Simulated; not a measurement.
## What a change does: single-point calculation on Ta2N

System: Ta2N (3 atoms in the cell).
Method of the first run: DFT PBEsol, scalar-relativistic, plane waves, PAW, no spin polarisation.

The structure derives from a Materials Project entry. Text and figures count atoms from 1; the logs count them from 0 in places.

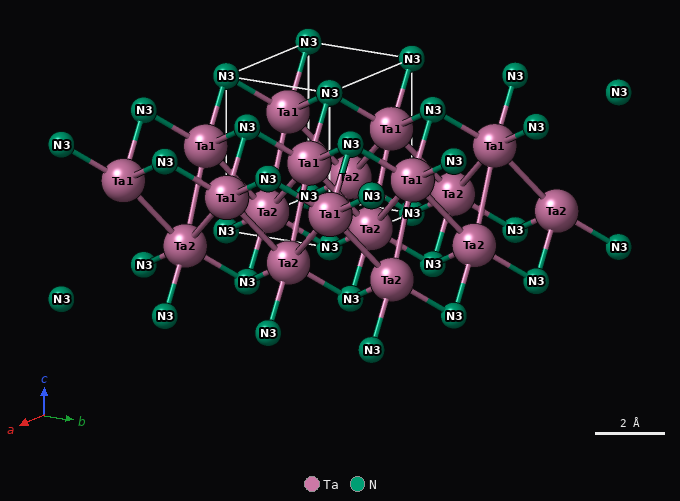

Fig. 1: The structure (ball-and-stick view of the cell of the calculation, repeated 3 × 3 × 1, seen at an oblique angle; atoms are numbered from 1 in the order of the input).

## Input file, the first run
```yaml
crystal:
  lattice:
    - [3.1989321266, 0.0, 0.0]
    - [-1.5994660633, 2.7703564866, 0.0]
    - [0.0, 0.0, 5.1505873336]
  atoms:
    - { symbol: Ta, position: [0.66666667, 0.33333333, 0.7301992481] }
    - { symbol: Ta, position: [0.33333333, 0.66666667, 0.2698007519] }
    - { symbol: "N", position: [0.0, 0.0, 0.0] }
basis:
  ecutwfc: 420
kpoints:
  mp_grid: { grid: [15, 15, 10] }
hamiltonian:
  xc: pbesol
scf:
  occupations: { method: gaussian, width: 0.1 }
output:
  forces: true
  stress: true
  eigenvalues: true
```

Launched with:
```bash
dft run input.yaml --threads 1 --pin off --max-ram 1331MiB --backend cpu --events-out ev --progress --plain --runs-dir out
```

Hardware: 1 thread of an x86-64 CPU, shared host.

## Output, shortened to warnings, some set-up lines, iterations and results (the first run)
```
Basis set: ecut = 420 eV, 905 PW (Γ), exchange–correlation on 48×48×72 points (8 copies of the dense FFT grid, shifted against one another)
Symmetry: 12 space group operations
k-points: 238 of 2250
Initial density: superposition of atomic densities (neutral atoms: chi_scale 0, normalization atom), corrected by the library's trained network
[...]
SCF iter   1: F=—  HF=-19993.415351 eV  |F-HF|=—  |Δ(HF+E_count)|=         —  Δρ=1.28e-2  dr2=7.57e-2  ethr=1.77e-3  ⟨swp⟩=5.0  Hψ=20829  notcnv=0
SCF iter   2: F=—  HF=-19993.400446 eV  |F-HF|=—  |Δ(HF+E_count)|=   1.49e-2  Δρ=3.75e-3  dr2=4.92e-3  ethr=2.44e-4  ⟨swp⟩=1.9  Hψ=7674  notcnv=0  defer=3
SCF iter   3: F=—  HF=-19993.399945 eV  |F-HF|=—  |Δ(HF+E_count)|=   5.00e-4  Δρ=2.25e-3  dr2=2.05e-3  ethr=1.59e-5  ⟨swp⟩=1.5  Hψ=4847  notcnv=0  defer=3
SCF iter   4: F=—  HF=-19993.399630 eV  |F-HF|=—  |Δ(HF+E_count)|=   3.16e-4  Δρ=1.05e-3  dr2=4.34e-4  ethr=6.61e-6  ⟨swp⟩=1.7  Hψ=4946  notcnv=0  defer=3
SCF iter   5: F=—  HF=-19993.399544 eV  |F-HF|=—  |Δ(HF+E_count)|=   8.53e-5  Δρ=2.19e-4  dr2=2.32e-5  ethr=1.40e-6  ⟨swp⟩=2.1  Hψ=5284  notcnv=0  defer=3
SCF iter   6: F=—  HF=-19993.399546 eV  |F-HF|=—  |Δ(HF+E_count)|=   1.24e-6  Δρ=2.94e-5  dr2=5.42e-7  ethr=7.48e-8  ⟨swp⟩=2.0  Hψ=5857  notcnv=0  defer=3
SCF iter   7: F=-19993.399545 eV  HF=-19993.399545 eV  |F-HF|=7.71e-9  |Δ(HF+E_count)|=   8.97e-8  Δρ=4.79e-6  dr2=1.05e-8  ethr=3.23e-10  ⟨swp⟩=6.8  Hψ=21122  notcnv=0
SCF 1 converged in 7 iterations: F = -19993.399545 eV  dr2 = 1.05e-8
SCF converged after 7 iterations
Free energy (F): -19993.399545 eV
Harris-Foulkes:  -19993.399545 eV  (|F-HF|=7.71e-9)
Internal energy: -19993.391857 eV  (E = F + TS)
E sigma→0 (E₀):  -19993.395701 eV
Entropy (-TS):   -0.007688 eV (-2.563 meV/atom)
Fermi energy:    17.140793 eV
--- Per-component energies (eV) ---
  E_band       = -250.241864
  E_kinetic    = 849.873125
  E_local      = -1341.720470  (includes V_loc(G=0)·N_el)
  E_nonlocal   = 76.397496
  E_hartree    = 445.438776
  E_xc         = -489.736926
  E_vxc        = -478.747952  (∫ρ·V_xc dr)
  E_paw        = -16665.329763  (= ΣΔE_a)
  E_vpaw       = -246.921617  (= ΣTr[D̂ρ^β])
  E_aug_tail   = 0.000374  (compensation charges beyond the density's cutoff)
  E_ewald      = -2868.769861
  E_core_change = 0.455392  (= ΣΔE_core)
  E_smearing   = -0.007688  (= −TS)
  E_closure    = 0.000000  (closes the sum)
  Σ components = -19993.399545   (vs F -19993.399545, Δ=0.00e0)
--- Forces (eV/Å), atoms counted from 1 ---
  atom   1  Ta     0.00000000    -0.00000000     1.92686285
  atom   2  Ta    -0.00000000     0.00000000    -1.92686285
  atom   3  N      0.00000000     0.00000000     0.00000000
  max |Σ_I F_I| component: 1.85e-17 eV/Å
--- Stress (GPa, compression-positive) ---
      -31.765515       0.000000      -0.000000
        0.000000     -31.765515      -0.000000
       -0.000000      -0.000000     -34.233924
  P = ⅓ Tr σ = -32.5883 GPa (-325.883 kbar)
```

The input of the second run differs as follows (lines with − go, lines with + come):
```diff
-    - [3.1989321266, 0.0, 0.0]
-    - [-1.5994660633, 2.7703564866, 0.0]
-    - [0.0, 0.0, 5.1505873336]
+    - [3.0890481155, 0.0, 0.0]
+    - [-1.5445240577, 2.6751941415, 0.0]
+    - [0.0, 0.0, 4.8325867164]
-    - { symbol: Ta, position: [0.66666667, 0.33333333, 0.7301992481] }
-    - { symbol: Ta, position: [0.33333333, 0.66666667, 0.2698007519] }
+    - { symbol: Ta, position: [0.66666667, 0.33333333, 0.745289] }
+    - { symbol: Ta, position: [0.33333333, 0.66666667, 0.254711] }
-  xc: pbesol
+  xc: pbe
```

Predict how the results change.

The total energies belong to different methods, so their difference says nothing on which is more stable or more accurate. The pressure goes from −32.59 to 5.35 GPa. The largest force goes from 1.927 to 0.067 eV/Å. The volume per atom goes from 15.22 to 13.31 Å³. The functional changes from PBEsol to PBE. The SCF takes 6 iterations against 7. The plane waves at Γ go from 905 to 761.

## Output, shortened to warnings, some set-up lines, iterations and results (the second run)
```
Basis set: ecut = 420 eV, 761 PW (Γ), exchange–correlation on 48×48×72 points (8 copies of the dense FFT grid, shifted against one another)
Symmetry: 12 space group operations
k-points: 238 of 2250
Initial density: superposition of atomic densities (neutral atoms: chi_scale 0, normalization atom), corrected by the library's trained network
[...]
SCF iter   1: F=—  HF=-20250.907108 eV  |F-HF|=—  |Δ(HF+E_count)|=         —  Δρ=5.35e-3  dr2=1.36e-2  ethr=1.77e-3  ⟨swp⟩=5.3  Hψ=21315  notcnv=0
SCF iter   2: F=—  HF=-20250.905377 eV  |F-HF|=—  |Δ(HF+E_count)|=   1.73e-3  Δρ=3.35e-3  dr2=5.50e-3  ethr=4.38e-5  ⟨swp⟩=1.0  Hψ=6664  notcnv=0
SCF iter   3: F=—  HF=-20250.904466 eV  |F-HF|=—  |Δ(HF+E_count)|=   9.11e-4  Δρ=8.29e-4  dr2=4.99e-4  ethr=1.78e-5  ⟨swp⟩=2.0  Hψ=5547  notcnv=0
SCF iter   4: F=—  HF=-20250.904363 eV  |F-HF|=—  |Δ(HF+E_count)|=   1.03e-4  Δρ=2.72e-4  dr2=2.19e-5  ethr=1.61e-6  ⟨swp⟩=2.0  Hψ=6378  notcnv=0
SCF iter   5: F=—  HF=-20250.904368 eV  |F-HF|=—  |Δ(HF+E_count)|=   5.20e-6  Δρ=5.07e-5  dr2=1.17e-6  ethr=7.06e-8  ⟨swp⟩=2.0  Hψ=6392  notcnv=0
SCF iter   6: F=-20250.904368 eV  HF=-20250.904368 eV  |F-HF|=1.35e-8  |Δ(HF+E_count)|=   1.10e-7  Δρ=1.32e-5  dr2=5.87e-8  ethr=3.23e-10  ⟨swp⟩=4.7  Hψ=20260  notcnv=0
SCF 1 converged in 6 iterations: F = -20250.904368 eV  dr2 = 5.87e-8
SCF converged after 6 iterations
Free energy (F): -20250.904368 eV
Harris-Foulkes:  -20250.904368 eV  (|F-HF|=1.35e-8)
Internal energy: -20250.898773 eV  (E = F + TS)
E sigma→0 (E₀):  -20250.901571 eV
Entropy (-TS):   -0.005595 eV (-1.865 meV/atom)
Fermi energy:    20.083288 eV
--- Per-component energies (eV) ---
  E_band       = -165.432488
  E_kinetic    = 866.583365
  E_local      = -1221.263821  (includes V_loc(G=0)·N_el)
  E_nonlocal   = 74.004253
  E_hartree    = 424.009356
  E_xc         = -498.834739
  E_vxc        = -486.972884  (∫ρ·V_xc dr)
  E_paw        = -16920.948579  (= ΣΔE_a)
  E_vpaw       = -245.802238  (= ΣTr[D̂ρ^β])
  E_aug_tail   = 0.000411  (compensation charges beyond the density's cutoff)
  E_ewald      = -2974.449019
  E_smearing   = -0.005595  (= −TS)
  E_closure    = 0.000000  (closes the sum)
  Σ components = -20250.904368   (vs F -20250.904368, Δ=0.00e0)
--- Forces (eV/Å), atoms counted from 1 ---
  atom   1  Ta    -0.00000000    -0.00000000    -0.06707226
  atom   2  Ta     0.00000000     0.00000000     0.06707226
  atom   3  N      0.00000000     0.00000000     0.00000000
  max |Σ_I F_I| component: 1.85e-17 eV/Å
--- Stress (GPa, compression-positive) ---
        4.944038       0.000000       0.000000
        0.000000       4.944038       0.000000
        0.000000       0.000000       6.149790
  P = ⅓ Tr σ = 5.3460 GPa (53.460 kbar)
```

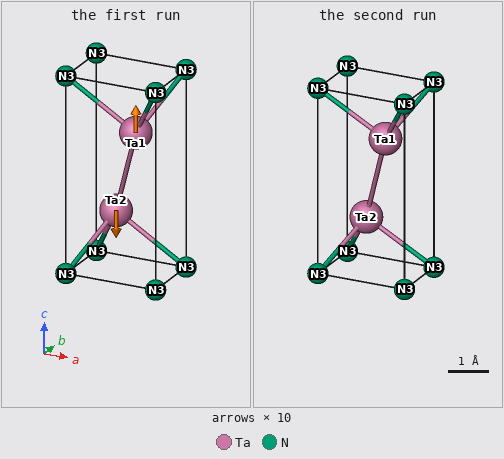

Fig. 2: The two input geometries at one scale (ball-and-stick view of the cell of the calculation, seen slightly off an axis). The orange arrows on the first give the shifts of the atoms relative to the cell, with their mean removed, magnified 10 times. The largest moves relative to the cell, 0.073 Å, are those of Ta1 and Ta2. N stays in place. (The mean shift of all atoms is removed.) Cell: a = b 3.199 → 3.089 Å (−3.4 %), c 5.151 → 4.833 Å (−6.2 %). Volume −12.5 %. Among the contacts that change: Ta1–Ta2 3.337 → 3.040 Å, Ta1–N3 2.311 → 2.167 Å, Ta1–Ta1 3.199 → 3.089 Å.

## The two runs side by side

| quantity | the first run | the second run |
| --- | --- | --- |
| outcome | converged | converged |
| free energy per atom (eV) | −6664.4665 | −6750.3015 |
| energy per atom, smearing taken to zero (eV) | −6664.4652 | −6750.3005 |
| gap on the mesh (eV) | 0.00 | 0.00 |
| pressure (GPa) | −32.59 | 5.35 |
| volume per atom (Å³) | 15.22 | 13.31 |
| largest force (eV/Å) | 1.927 | 0.067 |
| SCF iterations | 7 | 6 |
| irreducible k-points | 238 | 238 |
| plane waves at Γ | 905 | 761 |
| wall time (shared host) | 17 s | 16 s |

For both runs: Spin–orbit coupling is left out, which matters for Ta. The cell holds an odd number of electrons but the run has no spin polarisation. For the first run: The cell is under a tension of 33 GPa at this level, so it is not at its volume of zero pressure. For the second run: The cell is under a pressure of 5.3 GPa at this level, so it is not at its volume of zero pressure.
